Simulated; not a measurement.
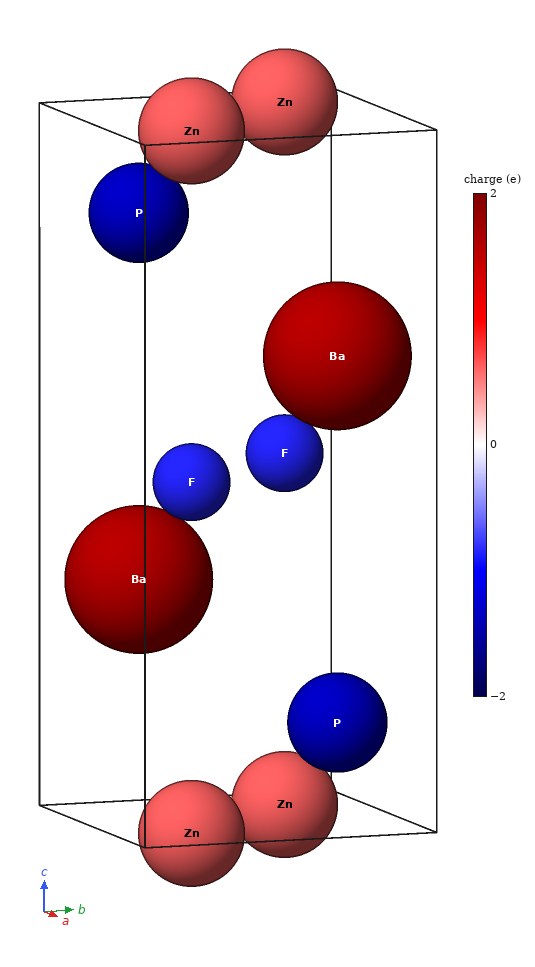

The image is a spheres-only drawing of a crystal, viewed slightly off an axis. Lines trace the edges of the simulation cell. The atoms of this BaZnPF cell are coloured by their Bader charge.

Run with DFT, PAW plane waves, r2SCAN and these settings: wavefunction cutoff 500 eV, Brillouin-zone sampling on a 6×6×4 mesh, Fermi-Dirac smearing of 0.023 eV, no spin polarisation.

What do the colours say about charge transfer?

Most positive: Ba; most negative: P. Charges: about Ba +1.6 e; Zn +0.6 e; P -1.3 e; F -0.9 e.

Source of the structure: a measured structure from the Crystallography Open Database, scaled to 103.6 % of the listed volume. The final geometry of a relaxation with DFT, PAW plane waves, r2SCAN is shown.

The run behind this (8 atoms in its input) took 98 s (wall time) on 2 threads of Intel Xeon 6975P-C (Granite Rapids), with a peak memory of 0.94 GiB. The host was shared with other jobs. The program was a development build.
